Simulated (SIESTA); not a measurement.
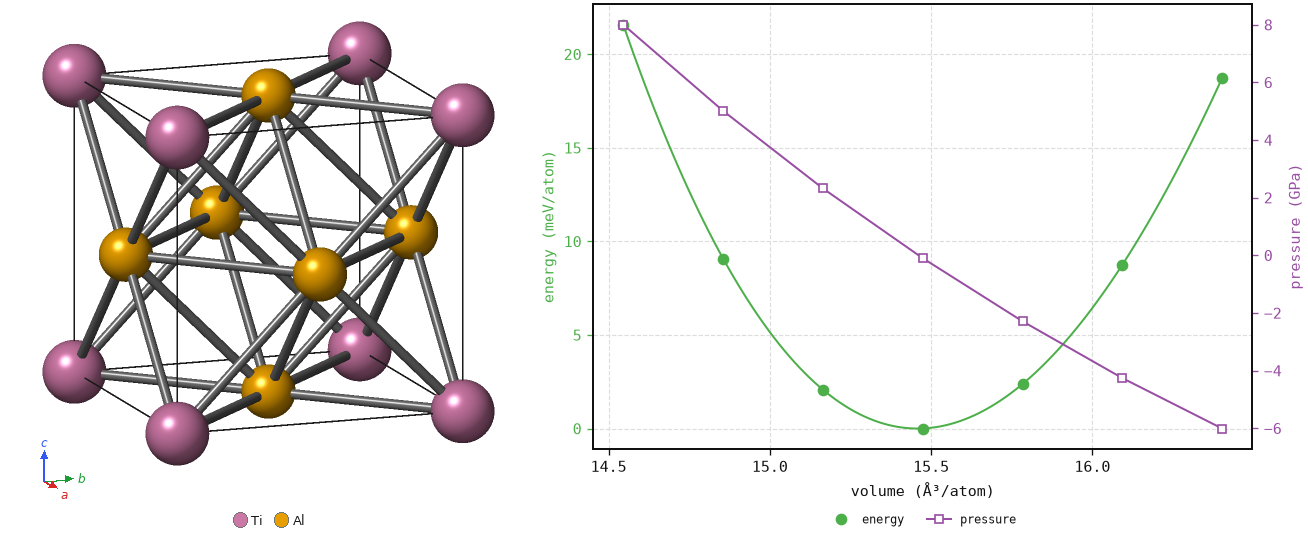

Energy and pressure against volume for TiAl₃, space group Pm-3m (No. 221). The conventional cell is drawn beside the plot.

A third-order Birch–Murnaghan fit gives V0 = 15.46 Å³/atom, B0 = 115 GPa and B′ = 4.2. The energy is 21.57 meV/atom at volume 14.55 Å³/atom and 18.73 meV/atom at 16.40 Å³/atom; the lowest computed point is at volume 15.47 Å³/atom (0.00 meV/atom). The pressure falls from 8.00 GPa at volume 14.55 Å³/atom to −6.01 GPa at 16.40 Å³/atom, and changes sign near 15.46 Å³/atom.

How it was computed, with SIESTA 5.4.2: DFT in numerical atomic orbitals with pseudopotentials, no spin polarisation; energies at scaled volumes of the given cell, shape and fractions fixed, counted from the fit's minimum, third-order Birch-Murnaghan fit. Level: PBEsol.

- k mesh: 7×7×7
- occupations: Fermi–Dirac
- smearing width: 0.05 eV
- potentials: PseudoDojo 0.4 standard, converted to PSML, two zetas on semicore shells
- program settings: basis DZP, mesh cutoff 800 Ry

Cell as given: a = 3.956 Å, b = 3.956 Å, c = 3.956 Å, α = 90.00°, β = 90.00°, γ = 90.00°; 4 atoms.

Note: mulliken charges mean little with such far-reaching orbitals.

The PBEsol equation of state behind this (4 atoms in its input) took 27 min (wall time) on one thread of Intel Xeon 6975P-C (Granite Rapids). The host was shared with other jobs, which can slow a run.
